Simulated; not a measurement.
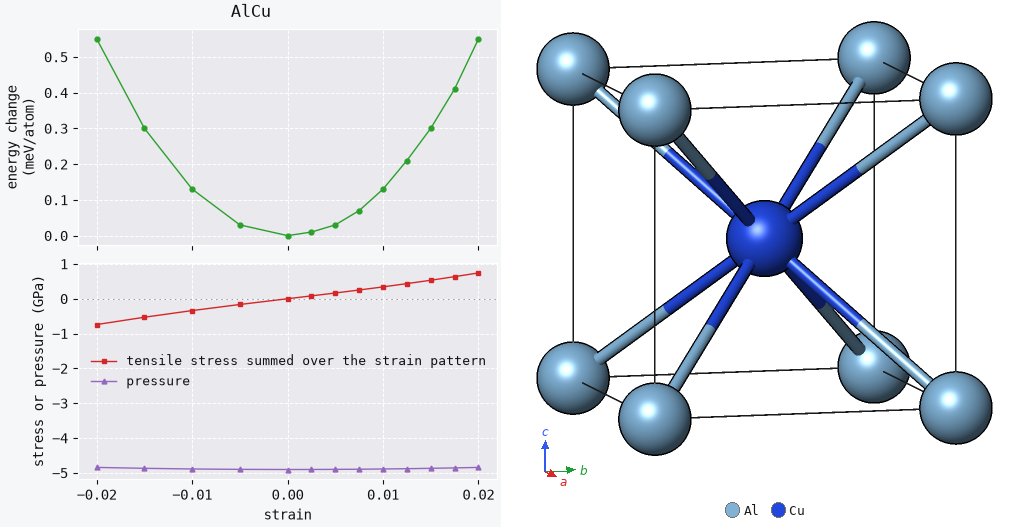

Figure. Energy change, tensile stress summed over the strain pattern and pressure against strain for AlCu, space group Pm-3m (No. 221). The cell is drawn beside the plot.

The points at strain −0.015, −0.005, 0.01 and 0.02 follow from computed ones by symmetry.

The energy change is 0.55 meV/atom at strain −0.0200 and 0.55 meV/atom at 0.0200; the lowest computed point is at strain 0.0000 (0.00 meV/atom). The tensile stress summed over the strain pattern rises from −0.741 GPa at strain −0.0200 to 0.741 GPa at 0.0200, and changes sign near 0.0000. The pressure goes from −4.844 GPa at strain −0.0200 to −4.844 GPa at 0.0200, not monotonically, with a low of −4.904 GPa at 0.0000. The slope of stress against strain at the start, which at zero pressure is the clamped-ion constant C66, is 33 GPa.

Calculation: homogeneous strain of a crystal along one Voigt pattern with engineering shear, fractional coordinates fixed, by plane-wave density functional theory with PAW datasets, free energies less that of the undisturbed cell, pressure positive in compression; scalar-relativistic. Level: r2SCAN, no spin polarisation.

| setting | value |
| --- | --- |
| wave cutoff | 500 eV |
| k mesh | 16×16×16 |
| occupations | Gaussian |
| smearing width | 0.15 eV |
| k shift | (0, 0, 0) (mesh steps) |
| start | as given |
| strain pattern | (0, 0, 0, 0, 0, 1) (xx yy zz yz xz xy with engineering shear) |

Structure:
```yaml
crystal:
  lattice:
    - [2.99751, 0.00000, 0.00000]
    - [0.00000, 2.99751, 0.00000]
    - [0.00000, 0.00000, 2.99751]
  atoms:
    - { symbol: Al, position: [0.00000, 0.00000, 0.00000] }
    - { symbol: Cu, position: [0.50000, 0.50000, 0.50000] }
```

Note: reference crystal is not relaxed.

Time and hardware: 9 of the runs behind this (r2SCAN single point; inputs of 2 atoms) took 22 to 43 s of wall time each (median 35 s), on one thread of AMD EPYC (Zen 3) or Arm Neoverse V1. Launch command: `dft run input.yaml --threads 1 --pin off --max-ram 2560MiB --backend cpu --events-out ev --progress --plain --runs-dir out`. The hosts were shared with other jobs. The program was a development build.
